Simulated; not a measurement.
A periodic structure is given below.

```
Tm Cd
1.0
     3.64500    0.00000    0.00000
     0.00000    3.64500    0.00000
     0.00000    0.00000    3.64500
Tm Cd
1 1
Direct
  0.50000 0.50000 0.50000
  0.00000 0.00000 0.00000
```

Question: Work out the structure from the coordinates.

Answer: The stoichiometry is TmCd. Symmetry: Pm-3m (No. 221), primitive cubic lattice. Among the common structure types it is caesium chloride (CsCl, B2) type. One cell contains 1 Tm, 1 Cd, 2 atoms in all. Tm is coordinated by eight Cd in a cubic arrangement at 3.16 Å. The neighbours of Cd are eight Tm in a cubic arrangement at 3.16 Å. The bonds build a three-dimensional framework.

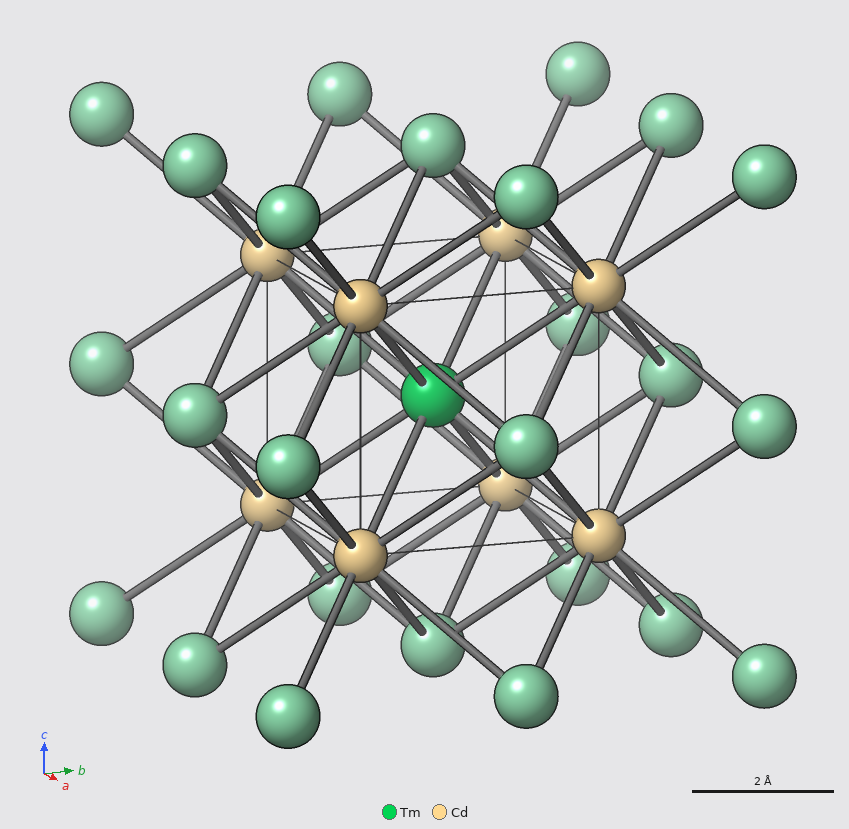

Shown here is a ball-and-stick view of the crystal, taken slightly off an axis. The parallelepiped is the conventional unit cell. Periodic images bonded to atoms of the box are shown as well, in fainter colours. Colours: thulium green, cadmium orange.

Starting structure: a structure as deposited in the Crystallography Open Database. Earlier steps of the study may have refined or changed the cell and positions. A calculation with the program used it as input.

At this level of theory the cell isn't at rest (compressed, at 6 GPa), so its distances can differ from those at equilibrium, the more so the softer the solid.

Timing: the run behind this (2 atoms in its input) took 1.7 min (wall time) on one thread (processor not recorded). The program was a development build.
